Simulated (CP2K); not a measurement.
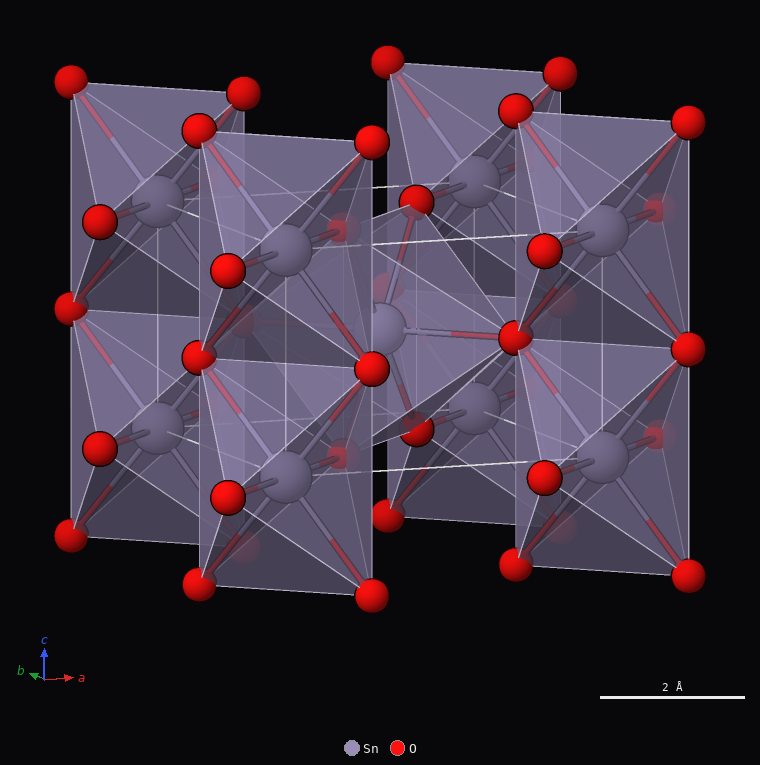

Figure 1. The structure as given in the input (polyhedral view of the cell of the calculation, seen slightly off an axis; polyhedra are completed across the faces of the cell).

# Geometry relaxation, with input and output: SnO$_{2}$ (part 1 of 4)

The run: geometry relaxation of SnO$_{2}$ (P4₂/mnm, 6 atoms in the cell). Method and program: DFT, PBE, Gaussian and plane waves, basis SZV-MOLOPT-SR-GTH, GTH potentials (CP2K 2026.2).

The structure derives from an entry of the Crystallography Open Database. The geometry comes from this level: r2SCAN.

Input:
```
&GLOBAL
 PROJECT run
 RUN_TYPE CELL_OPT
 PRINT_LEVEL LOW
&END GLOBAL
&MOTION
 &CELL_OPT
  OPTIMIZER BFGS
  KEEP_SPACE_GROUP T
  KEEP_SYMMETRY F
  EXTERNAL_PRESSURE [bar] 0.0
  PRESSURE_TOLERANCE [bar] 300
  MAX_FORCE 3e-4
  MAX_ITER 30
 &END CELL_OPT
 &PRINT
  &CELL
  &END CELL
  &FORCES
  &END FORCES
  &STRESS
  &END STRESS
 &END PRINT
&END MOTION
&FORCE_EVAL
 METHOD QS
 STRESS_TENSOR ANALYTICAL
 &DFT
  BASIS_SET_FILE_NAME BASIS_MOLOPT
  POTENTIAL_FILE_NAME GTH_POTENTIALS
  &QS
   EXTRAPOLATION USE_GUESS
  &END QS
  &MGRID
   CUTOFF 400
   REL_CUTOFF 50
  &END MGRID
  &XC
   &XC_FUNCTIONAL PBE
   &END XC_FUNCTIONAL
  &END XC
  &KPOINTS
   SCHEME MONKHORST-PACK 5 5 5
   SYMMETRY F
   FULL_GRID F
  &END KPOINTS
  &SCF
   ADDED_MOS 12
   EPS_SCF 1e-6
   MAX_SCF 80
   &DIAGONALIZATION
   &END DIAGONALIZATION
   &MIXING
    METHOD BROYDEN_MIXING
    ALPHA 0.3
   &END MIXING
   &SMEAR
    METHOD FERMI_DIRAC
    ELECTRONIC_TEMPERATURE [K] 232
   &END SMEAR
   &PRINT
    &ITERATION_INFO
    &END ITERATION_INFO
   &END PRINT
  &END SCF
 &END DFT
 &SUBSYS
  &CELL
   A 4.76049490 0.00000000 0.00000000
   B 0.00000000 4.76049490 0.00000000
   C 0.00000000 0.00000000 3.20016281
  &END CELL
  &COORD
   SCALED
   Sn -0.00000000 0.00000000 0.00000000
   Sn 0.50000000 0.50000000 0.50000000
   O 0.30588092 0.30588092 0.00000000
   O 0.19411908 0.80588092 0.50000000
   O 0.69411908 0.69411908 0.00000000
   O 0.80588092 0.19411908 0.50000000
  &END COORD
  &KIND Sn
   BASIS_SET SZV-MOLOPT-SR-GTH
   POTENTIAL GTH-PBE
  &END KIND
  &KIND O
   BASIS_SET SZV-MOLOPT-SR-GTH
   POTENTIAL GTH-PBE
  &END KIND
 &END SUBSYS
 &PRINT
  &STRESS_TENSOR
  &END STRESS_TENSOR
  &FORCES
  &END FORCES
 &END PRINT
&END FORCE_EVAL
```

Run as:
```bash
cp2k.psmp -i run.inp
```

Output:
```
CP2K| version string:                                       CP2K version 2026.2
 CP2K|            td4 dftd4_v4_2 s_dftd3 mctc-lib tblite sirius libvori libbqb l
 CP2K|            libvdwxc hdf5 trexio greenx
 CP2K| Input file name                                                   run.inp

 GLOBAL| Force Environment number                                              1
 GLOBAL| Cholesky decomposition library                                ScaLAPACK
 GLOBAL| Direct generalized diagonalization requested                          F
 GLOBAL| Matrix multiplication library                                 ScaLAPACK

 GENERATE|  Preliminary Number of Bonds generated:                             0
 GENERATE|  Achieved consistency in connectivity generation.

 *******************************************************************************
 *******************************************************************************
 **                                                                           **
 **     #####                         ##              ##                      **
 **    ##   ##            ##          ##              ##                      **
 **   ##     ##                       ##            ######                    **
 **   ##     ##  ##   ##  ##   #####  ##  ##   ####   ##    #####    #####    **
 **   ##     ##  ##   ##  ##  ##      ## ##   ##      ##   ##   ##  ##   ##   **
 **   ##  ## ##  ##   ##  ##  ##      ####     ###    ##   ######   ######    **
 **    ##  ###   ##   ##  ##  ##      ## ##      ##   ##   ##       ##        **
 **     #######   #####   ##   #####  ##  ##  ####    ##    #####   ##        **
 **           ##                                                    ##        **
 **                                                                           **
 **                                                ... make the atoms dance   **
 **                                                                           **
 **                      J. Chem. Phys. 152, 194103 (2020)                    **
 **                                                                           **
 *******************************************************************************

 *** available. The full set of unoccupied MOs will be used. Use           ***
 *** 'ADDED_MOS -1' to always use all available MOs and to get rid of this ***
 *** warning.                                                              ***

 TOTAL NUMBERS AND MAXIMUM NUMBERS

  Total number of            - Atomic kinds:                                   2
                             - Atoms:                                          6
                             - Shell sets:                                     6
                             - Shells:                                        12
                             - Primitive Cartesian functions:                 30
                             - Cartesian basis functions:                     24
                             - Spherical basis functions:                     24

  Maximum angular momentum of- Orbital basis functions:                        1
                             - Local part of the GTH pseudopotential:          2
                             - Non-local part of the GTH pseudopotential:      4

 SCF PARAMETERS         Density guess:                                    ATOMIC
                        --------------------------------------------------------
                        max_scf:                                              80
                        max_scf_history:                                       0
                        max_diis:                                              4
                        --------------------------------------------------------
                        eps_scf:                                        1.00E-06
                        eps_scf_history:                                0.00E+00
                        eps_diis:                                       1.00E-01
                        eps_eigval:                                     1.00E-05
                        --------------------------------------------------------
                        level_shift [a.u.]:                             0.000000
                        added MOs                                         8    0
                        --------------------------------------------------------
                        Mixing method:                            BROYDEN_MIXING
                                                charge density mixing in g-space
                        --------------------------------------------------------
                        Smear method:                                FERMI_DIRAC
                        Electronic temperature [K]:                        232.0
                        Electronic temperature [a.u.]:                  7.35E-04
                        Accuracy threshold:                             1.00E-10
                        --------------------------------------------------------
                        No outer SCF

 CELL_OPT| Pressure tolerance [bar]:                                       300.0
 CELL_OPT| Keep volume of cell:                                               NO
 CELL_OPT| Keep angles between the cell vectors:                              NO
 CELL_OPT| Keep cell symmetry:                                                NO
 CELL_OPT| Constraint:                                                      NONE

 BFGS| Use rational function optimization for step estimation:                NO
 BFGS| Use model Hessian for initial guess:                                   NO
 BFGS| Restart Hessian:                                                       NO
 BFGS| Trust radius:                                                       0.472

 -------------------------------------------------------------------------------
 ----                   SPACE GROUP SYMMETRY INFORMATION                    ----
 -------------------------------------------------------------------------------
 SPGR| SPACE GROUP NUMBER:                                                   136
 SPGR| INTERNATIONAL SYMBOL:                                            P4_2/mnm
 SPGR| POINT GROUP SYMBOL:                                                 4/mmm
 SPGR| SCHOENFLIES SYMBOL:                                                D4h^14
 SPGR| NUMBER OF SYMMETRY OPERATIONS:                                         16
 SPGR| NUMBER OF UNIQUE ROTATIONS:                                            16
 SPGR| NUMBER OF REDUCED SYMMETRY OPERATIONS:                                 16
 SPGR| NUMBER OF PARTICLES AND SYMMETRIZED PARTICLES:                  6       6
 SPGR| NUMBER OF ATOMS AND SYMMETRIZED ATOMS:                          6       6
 SPGR| NUMBER OF SHELLS AND SYMMETRIZED SHELLS:                        0       0

 *******************************************************************************
 ***                     STARTING   CELL   OPTIMIZATION                      ***
 ***                                   BFGS                                  ***
 *******************************************************************************

 CELL| Volume [angstrom^3]:                                            72.523087
 CELL| Vector a [angstrom]:       4.760     0.000     0.000   |a| =     4.760495
 CELL| Vector b [angstrom]:       0.000     4.760     0.000   |b| =     4.760495
 CELL| Vector c [angstrom]:       0.000     0.000     3.200   |c| =     3.200163
 CELL| Angle (b,c), alpha [degree]:                                    90.000000
 CELL| Angle (a,c), beta  [degree]:                                    90.000000
 CELL| Angle (a,b), gamma [degree]:                                    90.000000
 CELL| Numerically orthorhombic:                                             YES
 CELL| Periodicity                                                           XYZ

 Extrapolation method: initial_guess

 Number of electrons:                                                         32
 Number of occupied orbitals:                                                 16
 Number of molecular orbitals:                                                24

 Number of orbital functions:                                                 24
 Number of independent orbital functions:                                     24

 SCF WAVEFUNCTION OPTIMIZATION

  ------------------------------------------------------------------------------
     1 NoMix/Diag. 0.30E+00    1.5     1.65418678       -71.0449262429 -7.10E+01
     2 Broy./Diag. 0.30E+00    2.0     0.25694526       -65.1574634720  5.89E+00
     3 Broy./Diag. 0.30E+00    2.0     0.23979963       -69.4190750716 -4.26E+00
     4 Broy./Diag. 0.30E+00    2.0     0.01895221       -71.0742740654 -1.66E+00
     5 Broy./Diag. 0.30E+00    2.0     0.01381766       -70.8773276022  1.97E-01
     6 Broy./Diag. 0.30E+00    2.1     0.00041167       -70.9746405002 -9.73E-02
     7 Broy./Diag. 0.30E+00    1.6     0.00051068       -70.9534946531  2.11E-02
     8 Broy./Diag. 0.30E+00    2.2     0.00000348       -70.9556293367 -2.13E-03
     9 Broy./Diag. 0.30E+00    1.9     0.00000557       -70.9559801480 -3.51E-04
    10 Broy./Diag. 0.30E+00    1.3     0.00000033       -70.9559749765  5.17E-06

  *** SCF run converged in    10 steps ***

  Electronic density on regular grids:        -31.9999999999        0.0000000001
  Core density on regular grids:               31.9999999959       -0.0000000041
  Total charge density on r-space grids:       -0.0000000040
  Total charge density g-space grids:          -0.0000000040

  Overlap energy of the core charge distribution:               0.00000016881457
  Self energy of the core charge distribution:               -181.02554457510971
  Core Hamiltonian energy:                                     53.57239822959960
  Hartree energy:                                              73.22185679266970
  Exchange-correlation energy:                                -16.72468527102228
  Electronic entropic energy:                                  -0.00000032141693
  Fermi energy:                                                 0.23628304824551

  Total energy:                                               -70.95597497646162
  Total energy (extrapolated to T->0):                        -70.95597481575315

 ENERGY| Total FORCE_EVAL ( QS ) energy [hartree]            -70.955985477008909

 FORCES| Atomic forces [hartree/bohr]
 FORCES|   Atom     x               y               z               |f|
 FORCES|      1 -9.44762607E-08 -8.75238168E-09  1.89655397E-11   9.48808115E-08
 FORCES|      2  9.45626177E-08 -8.66932072E-09  1.42640565E-11   9.49591806E-08
 FORCES|      3 -3.97444609E-03 -3.97443500E-03  3.49878937E-10   5.62070773E-03
 FORCES|      4  3.97445732E-03 -3.97443989E-03 -2.27094658E-10   5.62071912E-03
 FORCES|      5  3.97443668E-03  3.97444356E-03  3.28333789E-10   5.62070712E-03
 FORCES|      6 -3.97444798E-03  3.97444822E-03 -2.03895848E-10   5.62071841E-03
 FORCES| Sum     1.54470395E-11 -5.26685213E-10  2.80451817E-10
 FORCES| Total atomic force                                       5.96899611E-10

 STRESS| Analytical stress tensor [bar]
 STRESS|                        x                   y                   z
 STRESS|      x        1.76539993437E+05  -7.34822579285E-03  -5.61244259872E-05
 STRESS|      y       -7.34822579285E-03   1.76539999875E+05   1.64282646391E-05
 STRESS|      z       -5.61244259872E-05   1.64282646391E-05   2.69197305750E+05
 STRESS| 1/3 Trace                                             2.07425766354E+05
 STRESS| Determinant                                           8.38990294688E+15

 STRESS| Eigenvectors and eigenvalues of the analytical stress tensor [bar]
 STRESS|                        1                   2                   3
 STRESS| Eigenvalues   1.76539988634E+05   1.76540004678E+05   2.69197305750E+05
 STRESS|      x           0.837022507362     -0.547168458676     -0.000000000606
 STRESS|      y           0.547168458676      0.837022507362      0.000000000177
 STRESS|      z           0.000000000410     -0.000000000480      1.000000000000

 SPGR STRESS| Symmetrized stress tensor [GPa]
 SPGR STRESS|                        x                   y                   z
 SPGR STRESS|      x        1.76539996656E+01   0.00000000000E+00   0.00000000000E+00
 SPGR STRESS|      y        0.00000000000E+00   1.76539996656E+01   9.28363408472E-26
 SPGR STRESS|      z        0.00000000000E+00   9.28363408472E-26   2.69197305750E+01
 SPGR STRESS| 1/3 Trace                                             2.07425766354E+01
 SPGR STRESS| Determinant                                           8.38990294688E+03

 SPGR STRESS| Eigenvectors and eigenvalues of the symmetrized stress tensor [GPa]
 SPGR STRESS|                        1                   2                   3
 SPGR STRESS| Eigenvalues   1.76539996656E+01   1.76539996656E+01   2.69197305750E+01
 SPGR STRESS|      x           1.000000000000      0.000000000000      0.000000000000
 SPGR STRESS|      y           0.000000000000      1.000000000000      0.000000000000
 SPGR STRESS|      z           0.000000000000      0.000000000000      1.000000000000

 OPT| **************************************************************************
 OPT| Step number                                                              0
 OPT| Optimization method                                                   BFGS
 OPT| Total energy [hartree]                                      -70.9559854770
 OPT| Internal pressure [bar]                                  207425.7663539788
 OPT| Used time [s]                                                       21.998
 OPT| **************************************************************************
 OPT| Estimated peak process memory [MiB]                                    288

 --------------------------
 OPTIMIZATION STEP:      1
 --------------------------

 CELL| Volume [angstrom^3]:                                            73.944849
 CELL| Vector a [angstrom]:       4.778     0.000     0.000   |a| =     4.777770
 CELL| Vector b [angstrom]:       0.000     4.778     0.000   |b| =     4.777770
 CELL| Vector c [angstrom]:       0.000     0.000     3.239   |c| =     3.239347
 CELL| Angle (b,c), alpha [degree]:                                    90.000000
 CELL| Angle (a,c), beta  [degree]:                                    90.000000
 CELL| Angle (a,b), gamma [degree]:                                    90.000000
 CELL| Numerically orthorhombic:                                             YES
 CELL| Periodicity                                                           XYZ

 Extrapolation method: initial_guess

 Number of electrons:                                                         32
 Number of occupied orbitals:                                                 16
 Number of molecular orbitals:                                                24
```

The PBE relaxation behind this (6 atoms in its input) took 4.4 min on 2 threads of Intel Xeon at 2.5 GHz (Skylake/Cascade Lake). The host was shared, so the time is rough.
